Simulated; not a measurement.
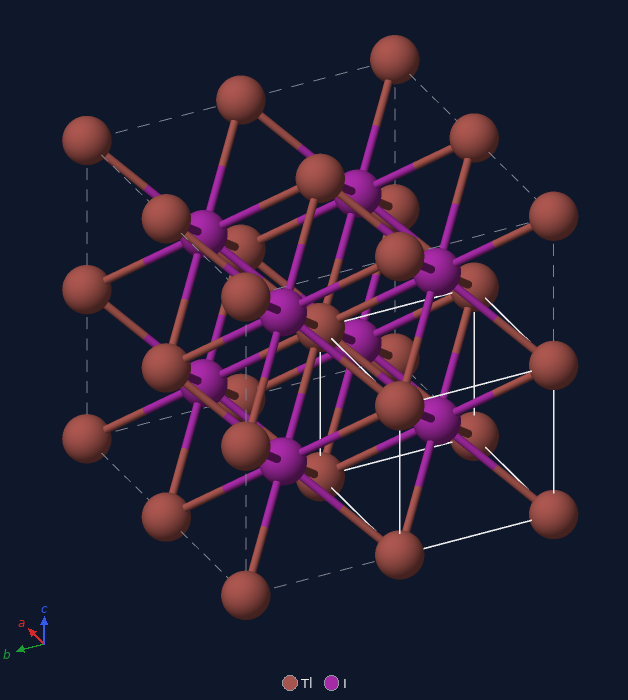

We look at a ball-and-stick model of the crystal from a general direction. The conventional unit cell (solid box) is repeated to 2×2×2 cells.

TlI, space group Pm-3m (No. 221), a = 4.19 Å, b = 4.19 Å, c = 4.19 Å, α = 90.00°, β = 90.00°, γ = 90.00°.

The numbers come from an electronic-structure code, DFT PBE+D3(BJ), scalar-relativistic, plane waves, PAW, using plane waves up to 420 eV, k-grid 6×6×6, no spin polarisation.

> Is the electronic structure metallic or gapped?

A semiconductor at this level, with a gap of 1.61 eV on the k-mesh (the true edges may lie between mesh points, so the gap can be somewhat smaller).

The initial geometry was a structure as deposited in the Crystallography Open Database. It is drawn as it came out of a relaxation with the program, DFT PBE+D3(BJ), scalar-relativistic, plane waves, PAW.

Cost: a run of the PBE+D3(BJ) cell relaxation behind this (2 atoms in its input) took 7.6 s (wall time) on one thread of Arm Neoverse V1, with a peak memory of 0.33 GiB. The host was shared with other jobs. The program was a development build.
